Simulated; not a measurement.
Pt

Input

```
crystal:
  lattice:
    - [0.0, -1.9849647118, -1.9849647118]
    - [0.0, 1.9849647118, -1.9849647118]
    - [3.9699294236, 0.0, 0.0]
  atoms:
    - { symbol: Pt, position: [0.5479605503, 0.5, 0.5] }
    - { symbol: Pt, position: [-0.0479605503, 0.0, 0.0] }
basis:
  ecutwfc: 420
kpoints:
  mp_grid: { grid: [16, 16, 12] }
hamiltonian:
  xc: pbe
  pseudopotentials: { kind: paw, paw: { folder: soft_1 } }
scf:
  occupations: { method: gaussian, width: 0.15 }
output:
  forces: true
  stress: true
  eigenvalues: true
  write_density: true
  write_potential: true
  elf: true
  volumetric_format: npy
```

Command:

```sh
dft run input.yaml --threads 2 --pin off --max-ram 4096MiB --backend cpu --events-out ev --progress --plain --runs-dir out
```

Below, planes, directions and counts refer to the conventional cell (a = 2.81 Å, b = 3.97 Å, c = 2.81 Å, α = 90.00°, β = 90.00°, γ = 90.00°).

Space group Pmmn; a point of a scan over the structure, not its minimum; not relaxed (largest force 1.1 eV/Å); computed pressure about 4 GPa in this cell; PAW files of the earlier set (soft_1).

Computed with an electronic-structure code, DFT PBE, scalar-relativistic, plane waves, PAW.

Q: What will maps of the valence pseudo-density and electron localisation function show?

A: Pt–Pt (2.68 Å): ρ is about 0.45 e/Å³ halfway; the ELF is about 0.30 at the midpoint; no shared electron pair shows on this line.
Pt–Pt (2.81 Å): ρ at the midpoint is about 0.35 e/Å³; the ELF is about 0.30 at the midpoint: no localised pair shows between them.
Pt–Pt (2.95 Å): ρ at the midpoint is about 0.28 e/Å³; the ELF is about 0.25 at the midpoint (no shared electron pair shows on this line).

Q: Does the calculation make it a metal, or give it a gap?

A: It has no gap at the Fermi level at this level of theory.

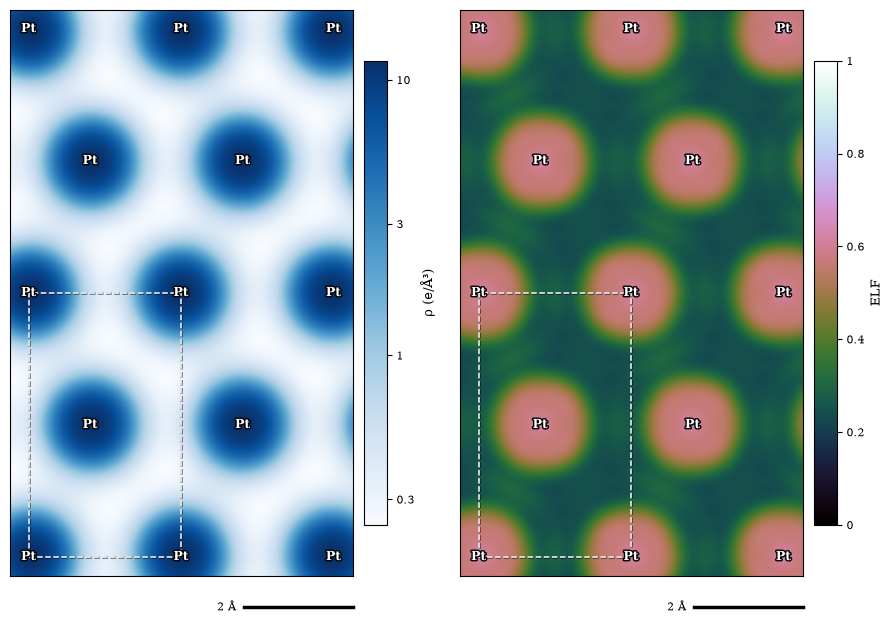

Computed valence pseudo-density and electron localisation function on the (11̄0) plane of the conventional cell, in this order. 

Core electrons are frozen (PAW), and the valence fields are smoothed inside the atomic spheres.

Run time: the PBE single point behind this (2 atoms in its input) took 21 s of wall time on 2 threads of Arm Neoverse N1, with a peak memory of 0.54 GiB. The host was shared, and the program was a development build.
